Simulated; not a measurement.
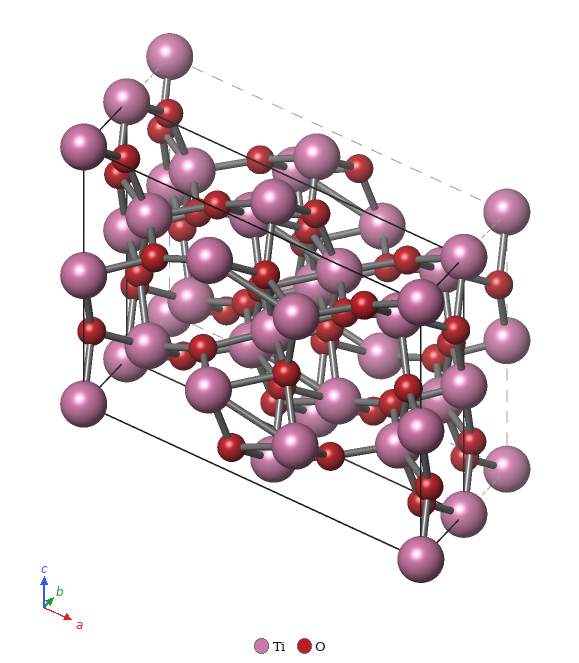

Structure drawing (ball-and-stick), viewed slightly off an axis. Shown are 1×2×1 repeats of the conventional unit cell, one of them outlined in solid lines.

The lattice constants are a = 10.115 Å, b = 5.074 Å, c = 7.182 Å, α = 90.00°, β = 112.03°, γ = 90.00°.

The composition is Ti₃O₅.

What kind of lattice is this?

Base-centred monoclinic.

Count the bonded neighbours of each element.

Taking every contact within bonding distance, one finds Ti 6 to 7 (mean 6.7) and O 3 to 4 (mean 3.6). Some metal-metal contacts may not be counted.

The structure comes from a measured structure from the Crystallography Open Database. Earlier steps of the study, as a rule a relaxation of our own, may have changed the cell and positions, so they can lie some per cent off the listed ones. It was run through an electronic-structure code as a DFT input.

Timing: a run of the r2SCAN single point behind this (16 atoms in its input) took 4.1 min on one thread of Arm Neoverse V2, with a peak memory of 1.3 GiB. The host was shared, and the program was a development build.
